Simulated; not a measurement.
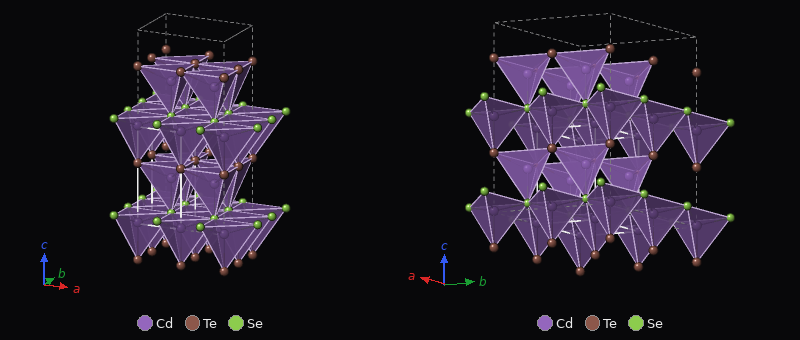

Polyhedra are drawn about Cd (bonds: Cd–Se below 3.1 Å and Cd–Te below 3.2 Å); other atoms are plain spheres. Two views of the same piece.

Cd₂TeSe (space group P3m1, No. 156): the geometry relaxed with DFT, PBE, plane waves, PAW.

Sharing among the drawn polyhedra:

```csv
site,polyhedron,corner-sharing neighbours,edge-sharing,face-sharing,bond (Å)
Cd(1a),CdTeSe3 tetrahedron,12,0,0,2.74–2.87
Cd(1c),CdTe3Se tetrahedron,12,0,0,2.68–2.82
```

They form a three-dimensional framework of corner-sharing tetrahedra.

A run of the PBE relaxation behind this (4 atoms in its input) needed 23 s of wall time on 2 threads of Arm Neoverse V1, with a peak memory of 0.45 GiB. The host was shared with other jobs. The program was a development build.
